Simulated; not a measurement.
**Geometry relaxation of Si**

System: Si (P6₃/mmc, 4 atoms in the cell).
Method: DFT LDA, scalar-relativistic, plane waves, PAW, no spin polarisation.

The structure derives from a Materials Project entry. Figures and captions count atoms from 1; the log counts them from 0 in places.

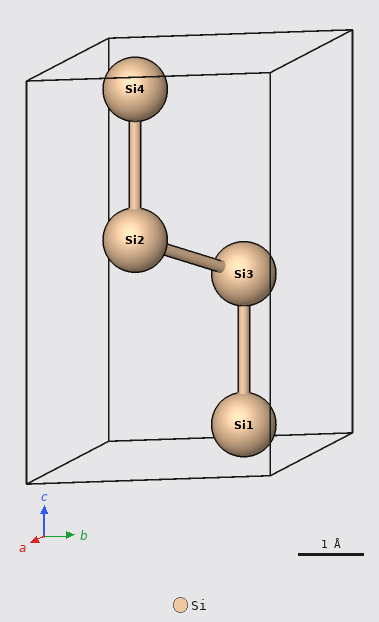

Fig. 1: The structure as given in the input (ball-and-stick view of the cell of the calculation, seen slightly off an axis; atoms are numbered from 1 in the order of the input). An atom can appear more than once, as a periodic image.

Input:
```yaml
crystal:
  lattice:
    - [3.8313174605, 0.0, 0.0]
    - [-1.9156587303, 3.3180182508, 0.0]
    - [0.0, 0.0, 6.3326220002]
  atoms:
    - { symbol: Si, position: [0.33333333, 0.66666667, 0.0630095] }
    - { symbol: Si, position: [0.66666667, 0.33333333, 0.5630095] }
    - { symbol: Si, position: [0.33333333, 0.66666667, 0.4369905] }
    - { symbol: Si, position: [0.66666667, 0.33333333, 0.9369905] }
basis:
  ecutwfc: 420
kpoints:
  mp_grid: { grid: [12, 12, 6] }
hamiltonian:
  xc: lda
scf:
  occupations: { method: gaussian, width: 0.02 }
output:
  forces: true
  stress: true
  eigenvalues: true
  write_density: true
  write_potential: true
  elf: true
  volumetric_format: npy
relax:
  adjacent_minimum: "off"
  f_tol: 0.005
  max_steps: 80
  cell: { stress_tol: 0.05 }
```

Run on 2 threads of Intel Xeon (Granite Rapids), 32 GiB of memory available, shared host.

Run as:
```bash
dft run input.yaml --threads 2 --pin off --max-ram 5120MiB --backend cpu --events-out ev --progress --plain --runs-dir out
```

Log:
```
Engine: dft, x86_64-unknown-linux-gnu
Pseudopotentials: kind: paw
Pseudopotential: Si, paw, valence charge 4, recommended cutoff 420 eV (normal), Si.paw
Functional definition: SPW92
  exchange = slater_x
  correlation = pw_c
Crystal: 4 atoms, lattice volume = 80.503 Å³
Basis set: ecut = 420 eV, 1581 PW (Γ)
Bands: 12, of which v1, the nominal top of the filled ones, is band 8 counted from 1 (7 counted from 0)
Symmetry: 24 space group operations
Space group: P63/mmc (ITA 194), of the structure as read, at distance tolerance 4.3e-5 Å
k-points: 76 of 864
Non-local potential: Si, projectors of the file, l = 0: 2, l = 1: 2, l = 2: 2
PAW form: soft (Blöchl's): semilocal exchange-correlation on the pseudo side does not see the compensation charge
PAW frozen core: Si, regenerated for the run's functional, and the local potential with it (the file was generated under x = pbe(κ = 0.804, μ = 0.2195149727645171), c = pbe(β = 0.06672455060314922))
PAW one-centre angular grid: Si, 110 points (default); XC on 64 Gauss nodes
Initial density: superposition of atomic densities (neutral atoms: chi_scale 0, normalization atom), corrected by the library's trained network
Initial wavefunctions: pseudopotential atomic-orbital guess
Functional: x = slater, c = lda
SCF iter   1: F=—  HF=-2434.543671 eV  |F-HF|=—  |Δ(HF+E_count)|=         —  Δρ=3.95e-3  dr2=7.54e-3  ethr=1.77e-3  ⟨swp⟩=6.5  Hψ=6731  notcnv=0
preconditioner: auto → none  [insulator: Δε(μ)=0.325 eV  Ē_g=7.793 eV  σ=0.020 eV  W_gap=1.00  n_scr=10 (ndim 8)  ℏωp=16.6 eV  f_vac=0.000  D(μ)=0.00/eV (n_scr^D=0)  ε∞_Penn≈5.5]
SCF iter   2: F=—  HF=-2434.542696 eV  |F-HF|=—  |Δ(HF+E_count)|=   9.75e-4  Δρ=1.84e-3  dr2=1.54e-3  ethr=4.71e-5  ⟨swp⟩=2.3  Hψ=1988  notcnv=0
SCF iter   3: F=—  HF=-2434.542451 eV  |F-HF|=—  |Δ(HF+E_count)|=   2.46e-4  Δρ=9.48e-5  dr2=4.53e-6  ethr=9.65e-6  ⟨swp⟩=1.2  Hψ=1010  notcnv=0
SCF iter   4: F=—  HF=-2434.542453 eV  |F-HF|=—  |Δ(HF+E_count)|=   2.21e-6  Δρ=1.68e-5  dr2=1.64e-7  ethr=2.83e-8  ⟨swp⟩=2.2  Hψ=1511  notcnv=0
iter 5 did not close the SCF: its close was put off for the readings that it lacked (scf_convergence_deferred on its scf_iter line)
SCF iter   5: F=-2434.542453 eV  HF=-2434.542453 eV  |F-HF|=1.53e-9  |Δ(HF+E_count)|=   3.82e-8  Δρ=4.86e-6  dr2=8.17e-9  ethr=1.02e-9  ⟨swp⟩=2.5  Hψ=1475  notcnv=0
SCF iter   6: F=-2434.542453 eV  HF=-2434.542453 eV  |F-HF|=7.19e-11  |Δ(HF+E_count)|=   1.95e-9  Δρ=3.22e-7  dr2=1.27e-10  ethr=5.11e-11  ⟨swp⟩=5.1  Hψ=4912  notcnv=0
SCF 1 converged in 6 iterations: F = -2434.542453 eV  dr2 = 1.27e-10
  greatest PAW one-centre occupation: 0.639 electrons in one spin orbital (limit 2), on the Si atom at site 3 (counted from 0), in its partial waves of l = 0
relax step   1: F+E_penalty+E_count = -2434.54245276 eV  Δ(F+E_penalty+E_count) = +0.000e0 eV  max|allowed force component| = 1.307e-2 eV/Å  Δτ_max = 0.0000 Å  P = -2.041 GPa  Ω = 80.503 Å³  (6 SCF iters, dr2 threshold 1.00e-7 eV, accepted)
Crystal: 4 atoms, lattice volume = 79.126 Å³
Basis set: ecut = 420 eV, 1521 PW (Γ)
Initial density: handed on by an earlier stage of this run
Initial wavefunctions: those handed on with the density
iter 1 solved again at ethr=8.11e-6 eV; its pass at ethr=3.10e-3 eV (dr2=1.30e-3 eV) is discarded
SCF iter   1: F=—  HF=-2434.554278 eV  |F-HF|=—  |Δ(HF+E_count)|=         —  Δρ=1.09e-3  dr2=1.36e-3  ethr=8.11e-6  ⟨swp⟩=2.6  Hψ=7300  notcnv=0
preconditioner: auto → none  [insulator: Δε(μ)=0.296 eV  Ē_g=7.858 eV  σ=0.020 eV  W_gap=1.00  n_scr=10 (ndim 8)  ℏωp=16.7 eV  f_vac=0.000  D(μ)=0.00/eV (n_scr^D=0)  ε∞_Penn≈5.5]
SCF iter   2: F=—  HF=-2434.553762 eV  |F-HF|=—  |Δ(HF+E_count)|=   5.16e-4  Δρ=3.73e-4  dr2=1.39e-4  ethr=8.11e-6  ⟨swp⟩=2.0  Hψ=1520  notcnv=0
SCF iter   3: F=—  HF=-2434.553709 eV  |F-HF|=—  |Δ(HF+E_count)|=   5.30e-5  Δρ=4.94e-5  dr2=1.42e-6  ethr=8.67e-7  ⟨swp⟩=2.4  Hψ=1556  notcnv=0
SCF iter   4: F=-2434.553709 eV  HF=-2434.553709 eV  |F-HF|=1.37e-9  |Δ(HF+E_count)|=   3.26e-7  Δρ=2.54e-6  dr2=5.24e-9  ethr=2.50e-9  ⟨swp⟩=10.0  Hψ=7265  notcnv=0
SCF 2 converged in 4 iterations: F = -2434.553709 eV  dr2 = 5.24e-9
  greatest PAW one-centre occupation: 0.640 electrons in one spin orbital (limit 2), on the Si atom at site 3 (counted from 0), in its partial waves of l = 0
relax step   2: F+E_penalty+E_count = -2434.55370894 eV  Δ(F+E_penalty+E_count) = -1.126e-2 eV  max|allowed force component| = 7.932e-3 eV/Å  Δτ_max = 0.0004 Å  P = -0.464 GPa  Ω = 79.126 Å³  energy of the carried Pulay correction = +3.776e-4 eV  (4 SCF iters, dr2 threshold 4.00e-7 eV, accepted)
Crystal: 4 atoms, lattice volume = 78.730 Å³
iter 1 solved again at ethr=7.06e-7 eV; its pass at ethr=3.10e-3 eV (dr2=1.13e-4 eV) is discarded
SCF iter   1: F=—  HF=-2434.554426 eV  |F-HF|=—  |Δ(HF+E_count)|=         —  Δρ=3.19e-4  dr2=1.17e-4  ethr=7.06e-7  ⟨swp⟩=2.5  Hψ=6969  notcnv=0
preconditioner: auto → none  [insulator: Δε(μ)=0.276 eV  Ē_g=7.872 eV  σ=0.020 eV  W_gap=1.00  n_scr=10 (ndim 8)  ℏωp=16.7 eV  f_vac=0.000  D(μ)=0.00/eV (n_scr^D=0)  ε∞_Penn≈5.5]
SCF iter   2: F=—  HF=-2434.554382 eV  |F-HF|=—  |Δ(HF+E_count)|=   4.44e-5  Δρ=1.10e-4  dr2=1.21e-5  ethr=7.06e-7  ⟨swp⟩=2.0  Hψ=1521  notcnv=0
SCF iter   3: F=-2434.554377 eV  HF=-2434.554377 eV  |F-HF|=3.29e-8  |Δ(HF+E_count)|=   4.65e-6  Δρ=1.46e-5  dr2=1.22e-7  ethr=2.50e-9  ⟨swp⟩=7.9  Hψ=7360  notcnv=0
SCF 3 converged in 3 iterations: F = -2434.554377 eV  dr2 = 1.22e-7
  greatest PAW one-centre occupation: 0.641 electrons in one spin orbital (limit 2), on the Si atom at site 2 (counted from 0), in its partial waves of l = 0
relax step   3: F+E_penalty+E_count = -2434.55437685 eV  Δ(F+E_penalty+E_count) = -6.679e-4 eV  max|allowed force component| = 6.940e-4 eV/Å  Δτ_max = 0.0002 Å  P = +0.018 GPa  Ω = 78.730 Å³  energy of the carried Pulay correction = +4.874e-4 eV  (3 SCF iters, dr2 threshold 4.00e-7 eV, accepted)
Initial wavefunctions: pseudopotential atomic-orbital guess (no wavefunctions were taken with the density)
iter 1 solved again at ethr=5.57e-8 eV; its pass at ethr=3.10e-3 eV (dr2=8.91e-6 eV) is discarded
SCF iter   1: F=—  HF=-2434.553931 eV  |F-HF|=—  |Δ(HF+E_count)|=         —  Δρ=2.45e-5  dr2=1.53e-7  ethr=5.57e-8  ⟨swp⟩=3.0  Hψ=9533  notcnv=0
preconditioner: auto → none  [insulator: Δε(μ)=0.271 eV  Ē_g=7.870 eV  σ=0.020 eV  W_gap=1.00  n_scr=10 (ndim 8)  ℏωp=16.7 eV  f_vac=0.000  D(μ)=0.00/eV (n_scr^D=0)  ε∞_Penn≈5.5]
SCF iter   2: F=—  HF=-2434.553931 eV  |F-HF|=—  |Δ(HF+E_count)|=   4.47e-7  Δρ=1.22e-5  dr2=3.65e-8  ethr=9.59e-10  ⟨swp⟩=1.4  Hψ=989  notcnv=0
SCF iter   3: F=—  HF=-2434.553931 eV  |F-HF|=—  |Δ(HF+E_count)|=   2.17e-8  Δρ=3.89e-7  dr2=8.06e-11  ethr=2.28e-10  ⟨swp⟩=1.1  Hψ=951  notcnv=0
SCF iter   4: F=-2434.553931 eV  HF=-2434.553931 eV  |F-HF|=9.09e-13  |Δ(HF+E_count)|=  5.64e-11  Δρ=9.95e-8  dr2=2.69e-12  ethr=1.00e-12  ⟨swp⟩=6.2  Hψ=4327  notcnv=0
SCF 4 converged in 4 iterations: F = -2434.553931 eV  dr2 = 2.69e-12
  greatest PAW one-centre occupation: 0.641 electrons in one spin orbital (limit 2), on the Si atom at site 3 (counted from 0), in its partial waves of l = 0
relax step   4: F+E_penalty+E_count = -2434.55393137 eV  Δ(F+E_penalty+E_count) = +4.455e-4 eV  max|allowed force component| = 7.010e-4 eV/Å  Δτ_max = 0.0000 Å  P = +0.010 GPa  Ω = 78.730 Å³  stress off target by 2.17e-2 GPa  SCF on the basis re-selected at this cell (its energy is not comparable with the rows above)  (4 SCF iters)
```

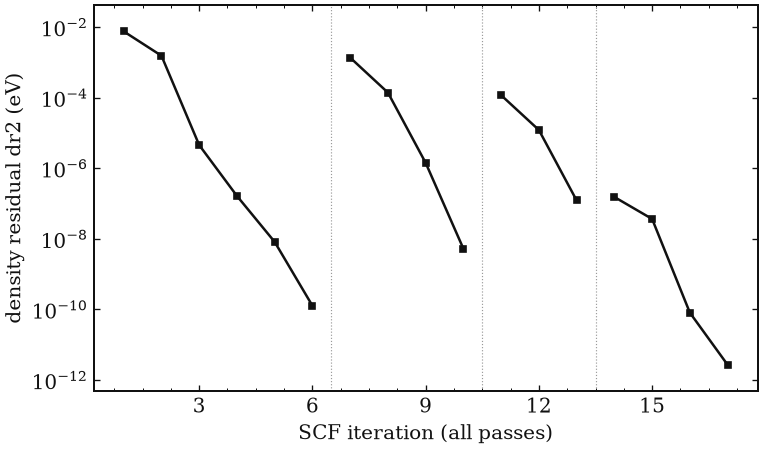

Fig. 2: Convergence of the self-consistent field: density residual dr2 against the SCF iteration. The dotted lines part the SCF passes of the relaxation: geometry steps, rejected trials and re-solves on a re-selected basis. The passes take 6, 4, 3 and 4 iterations.

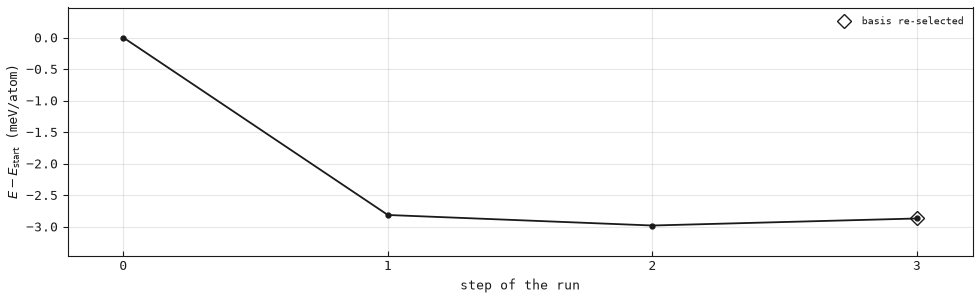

Fig. 3: Progress of the relaxation, step by step (the first geometry is step 0 here and step 1 in the log).

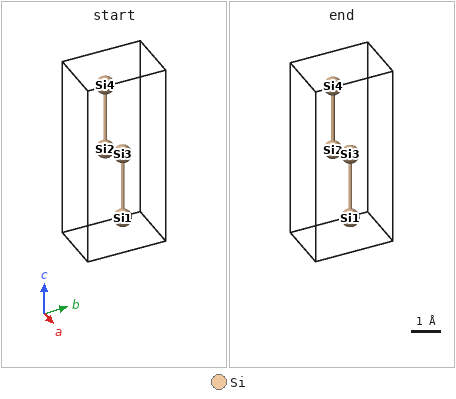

Fig. 4: Before (left) and after (right) the relaxation, at one scale (ball-and-stick view of the cell of the calculation, seen at an oblique angle). Over 2 geometry steps the energy falls by 3.0 meV per atom. Largest force component: 0.013 eV/Å at the start, 0.0007 eV/Å at the end. The pressure goes from −2.04 to 0.01 GPa. The atoms keep their places relative to the cell (all moves are under 0.005 Å). The drawn cell changes as follows: a = b 3.831 → 3.802 Å (−0.8 %), c 6.333 → 6.289 Å (−0.7 %); the volume changes by −2.2 %. Distances before and after: Si1–Si4 2.352 → 2.334 Å, Si1–Si3 2.368 → 2.352 Å. The space group stays P6_3/mmc (No. 194). A last SCF at the same geometry on a re-selected plane-wave basis shifts the energy by +0.1 meV per atom. (Atoms are counted from 1 in the order of the input.)

```
basis re-selected at this cell: Δ(F+E_penalty+E_count) = +4.455e-4 eV, ΔP = -0.008 GPa vs the last step (what re-selecting the basis moved, of the pressure what is left beyond the Pulay correction that the steps carried, after the strain that the cell walked since its last selection, with what the two solves' SCF thresholds leave and, on support functions, any second-order correction that the steps lacked; it is no measure of the basis error at this ecutwfc). This SCF's stress stands 2.17e-2 GPa from its target on what of the cell is left free (relax.cell.stress_tol is 5.00e-2 GPa) and its largest allowed force component is 7.01e-4 eV/Å (relax.f_tol is 5.00e-3 eV/Å): within both
SCF converged after 4 iterations
Free energy (F): -2434.553931 eV
Harris-Foulkes:  -2434.553931 eV  (|F-HF|=9.09e-13)
Internal energy: -2434.553931 eV  (E = F + TS)
E sigma→0 (E₀):  -2434.553931 eV
Fermi energy:    6.629294 eV
--- Per-component energies (eV) ---
  E_band       = 17.711112
  E_kinetic    = 163.012174
  E_local      = -112.775337  (includes V_loc(G=0)·N_el)
  E_nonlocal   = 108.498517
  E_hartree    = 29.910371
  E_xc         = -219.745718
  E_vxc        = -189.185678  (∫ρ·V_xc dr)
  E_paw        = -1944.736474  (= ΣΔE_a)
  E_vpaw       = -11.659336  (= ΣTr[D̂ρ^β])
  E_aug_tail   = 0.000022  (compensation charges beyond the density's cutoff)
  E_ewald      = -459.054809
  E_core_change = 0.337323  (= ΣΔE_core)
  E_smearing   = -0.000000  (= −TS)
  E_closure    = -0.000000  (closes the sum)
  Σ components = -2434.553931   (vs F -2434.553931, Δ=0.00e0)
--- Forces (eV/Å), atoms counted from 1 ---
  atom   1  Si    -0.00000000     0.00000000     0.00070101
  atom   2  Si     0.00000000    -0.00000000     0.00070101
  atom   3  Si    -0.00000000     0.00000000    -0.00070101
  atom   4  Si    -0.00000000     0.00000000    -0.00070101
  max |Σ_I F_I| component: 9.25e-17 eV/Å
--- Stress (GPa, compression-positive) ---
        0.003657      -0.000000      -0.000000
       -0.000000       0.003657       0.000000
       -0.000000       0.000000       0.021660
  P = ⅓ Tr σ = 0.0097 GPa (0.097 kbar)
--- Band table (eV; the first three rows and the last of 76) ---
  k-point 0: bands = ["-5.8663", "-3.5281", "-0.8607", "4.9504", "4.9504", "6.1272", "6.4938", "6.4938", "7.4805", "8.4488", "8.4488", "8.7935"]
  k-point 1: bands = ["-5.7750", "-3.8629", "-0.3547", "5.0209", "5.0209", "5.2562", "6.3228", "6.3228", "7.5721", "8.6005", "8.6005", "9.1026"]
  k-point 2: bands = ["-5.5038", "-4.4851", "0.7759", "3.7299", "5.2272", "5.2272", "5.9473", "5.9473", "7.8413", "8.7785", "8.9622", "8.9622"]
  k-point 75: bands = ["-2.3404", "-2.3404", "-1.0169", "-1.0169", "1.8723", "1.8723", "4.4607", "4.4607", "7.9786", "7.9786", "9.9752", "9.9752"]
--- Relaxed structure (3 steps of the walk, 3 accepted, 1 SCFs on fresh bases) ---
  F+E_penalty+E_count = -2434.55393137 eV   max|allowed force component| = 7.010e-4 eV/Å   (the final SCF, on the basis selected at the relaxed cell)
  cell:  # Å, volume = 78.7298 Å³
    - [3.8019754850229956, 2.86462976877997e-11, 0.0]
    - [-1.900987742536306, 3.2926073545812535, 0.0]
    - [0.0, 0.0, 6.289120184053944]
  atoms:
    - { symbol: Si, position: [0.33333333333333326, 0.6666666666666666, 0.06303329181040346] }
    - { symbol: Si, position: [0.6666666666666665, 0.3333333333333333, 0.5630332918104035] }
    - { symbol: Si, position: [0.33333333333333326, 0.6666666666666666, 0.43696670818959654] }
    - { symbol: Si, position: [0.6666666666666665, 0.3333333333333333, 0.9369667081895966] }
```

Trajectory as extended XYZ (Å, eV, eV/Å), 4 frames, from step=1 to step=4:
```
4
Lattice="3.8313 0.0000 0.0000 -1.9157 3.3180 0.0000 0.0000 0.0000 6.3326" Properties=species:S:1:pos:R:3:forces:R:3 step=1 energy=-2434.54245 pressure_GPa=-2.04
Si    0.0000    2.2120    0.3990    0.0000   0.0000  -0.0131
Si    1.9157    1.1060    3.5653    0.0000   0.0000  -0.0131
Si    0.0000    2.2120    2.7673    0.0000   0.0000   0.0131
Si    1.9157    1.1060    5.9336    0.0000   0.0000   0.0131
4
Lattice="3.8084 0.0000 0.0000 -1.9042 3.2982 0.0000 0.0000 0.0000 6.2995" Properties=species:S:1:pos:R:3:forces:R:3 step=2 energy=-2434.55371 pressure_GPa=-0.46
Si    0.0000    2.1988    0.3973    0.0000   0.0000  -0.0079
Si    1.9042    1.0994    3.5471    0.0000   0.0000  -0.0079
Si    0.0000    2.1988    2.7524    0.0000   0.0000   0.0079
Si    1.9042    1.0994    5.9022    0.0000   0.0000   0.0079
4
Lattice="3.8020 0.0000 0.0000 -1.9010 3.2926 0.0000 0.0000 0.0000 6.2891" Properties=species:S:1:pos:R:3:forces:R:3 step=3 energy=-2434.55438 pressure_GPa=0.02
Si    0.0000    2.1951    0.3964    0.0000   0.0000   0.0007
Si    1.9010    1.0975    3.5410    0.0000   0.0000   0.0007
Si    0.0000    2.1951    2.7481    0.0000   0.0000  -0.0007
Si    1.9010    1.0975    5.8927    0.0000   0.0000  -0.0007
4
Lattice="3.8020 0.0000 0.0000 -1.9010 3.2926 0.0000 0.0000 0.0000 6.2891" Properties=species:S:1:pos:R:3:forces:R:3 step=4 energy=-2434.55393 pressure_GPa=0.01
Si    0.0000    2.1951    0.3964    0.0000   0.0000   0.0007
Si    1.9010    1.0975    3.5410    0.0000   0.0000   0.0007
Si    0.0000    2.1951    2.7481    0.0000   0.0000  -0.0007
Si    1.9010    1.0975    5.8927    0.0000   0.0000  -0.0007
```

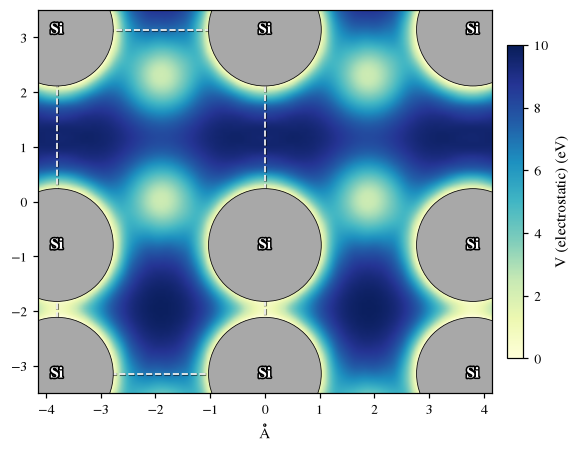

Fig. 5: Electrostatic potential (local pseudopotential plus Hartree) felt by an electron on the (010) plane of the conventional cell. Grey discs, where drawn, cover atomic cores. Outside the cores the potential energy rises away from the atoms and is highest about 2.2 Å from the nearest atoms; outside the discs it spans about 10 eV, and its zero is arbitrary. The plotted fields are those of the smooth pseudo-waves, so they aren't physical inside the PAW spheres.

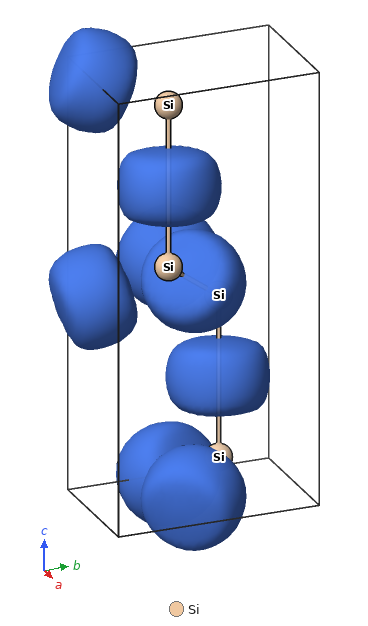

Fig. 6: Isosurface of the ELF at 0.75 (blue), seen slightly off an axis. Only the valence region is drawn (cores and ρ < 0.01 e/Å³ removed). Sticks mark near contacts. The outline is the cell set on symmetry axes.

Results in brief:

- outcome: converged
- space group (tolerance 0.01 Å): P6₃/mmc (194)
- electrons treated: 16
- free energy: −2434.5539 eV
- Fermi energy: 6.629 eV
- gap on the k-point mesh: 0.27 eV
- pressure: 0.01 GPa
- final volume: 78.73 Å³
- largest force (length of the vector) at the end: 0.001 eV/Å
- final cell: a = 3.802 Å, b = 3.802 Å, c = 6.289 Å, α = 90.00°, β = 90.00°, γ = 120.00°
- wall time: 4.6 s (CPU time 8.9 s)
- peak memory: 0.45 GiB
